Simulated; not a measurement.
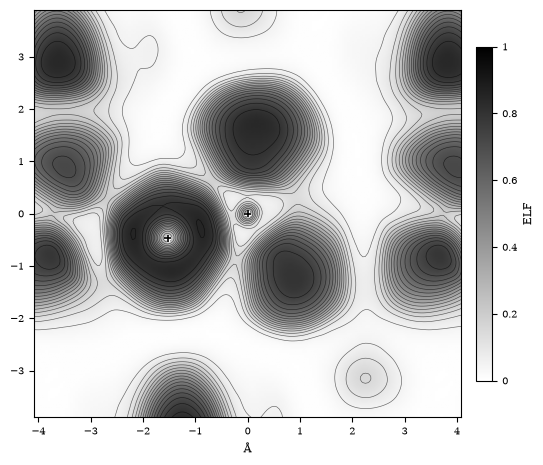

The ELF on a plane through atoms (crosses mark nuclei in the plane).

The calculation used DFT LDA, scalar-relativistic, plane waves, PAW.

Candidates:
A. CoSn₂, a = 6.37 Å, b = 6.37 Å, c = 5.46 Å, α = 90.00°, β = 90.00°, γ = 90.00°. Space group I4/mcm; not relaxed (largest force 0.9 eV/Å); computed pressure about −7 GPa in this cell; the program warned that a starting moment wasn't kept; spin-polarised, but the moments vanished.
B. SiO₂, a = 5.04 Å, b = 5.04 Å, c = 5.52 Å, α = 90.00°, β = 90.00°, γ = 120.00°. Space group P6₄22; a cell that goes back to a database of computed crystals (as listed there, or changed since), not necessarily the ambient phase.

Which candidate gave the map?

Candidate B: SiO₂ on the (111) plane of the conventional cell, which holds Si and O. Si–O (1.60 Å): the ELF peaks at about 0.85 between the atoms, as expected for a polar covalent bond.

Of two timed runs behind this (LDA single point; inputs of 6 to 9 atoms), the shorter needed 2.5 min of wall time and the longer 10 min, on 1 to 2 threads of Intel Xeon at 2.5 GHz (Skylake/Cascade Lake). The hosts were shared, so the times are rough. The program was a development build.
